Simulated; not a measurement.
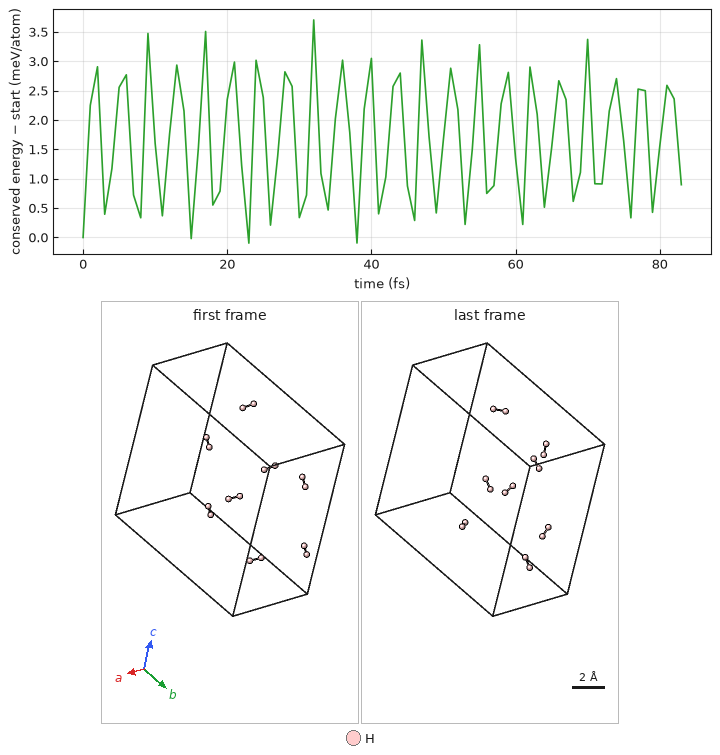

A Born-Oppenheimer molecular dynamics run of a 16-atom cell of H (set up in P2_12_12_1), 83 fs long. The picture is a ball-and-stick view of the simulation cell, seen slightly off an axis.

All numbers below come from DFT PBE, scalar-relativistic, plane waves, PAW. Set-up: plane-wave cutoff 420 eV; k-point mesh 2 × 2 × 2; Fermi-Dirac smearing 0.0689 eV; volume 1.02 times that of the reference cell; Nosé-Hoover thermostat (NVT); set temperature 800 K; time step 1 fs.

Is this trajectory numerically sound?

The conserved quantity stays between −0.097 and 3.7 meV per atom of its start. A straight-line fit has a slope that amounts to +0.11 meV per atom over 83 fs (0.1 % of the mean kinetic energy), and the ripple about it is 18 % of the kinetic energy's fluctuation. That is tolerable for a short run, though not tight (an offset or drift over 2 % of the kinetic energy, or a ripple over 7 %). The time step of 1 fs is long for the fastest vibrations here (lightest element hydrogen). Over the second half the temperature averages 721 K (spread ±45 K). The potential energy in the second half lies on average 15.4 meV per atom above the first frame. The mean pressure there is 0.1 GPa.

The run took about 4 core-minutes on a shared host.
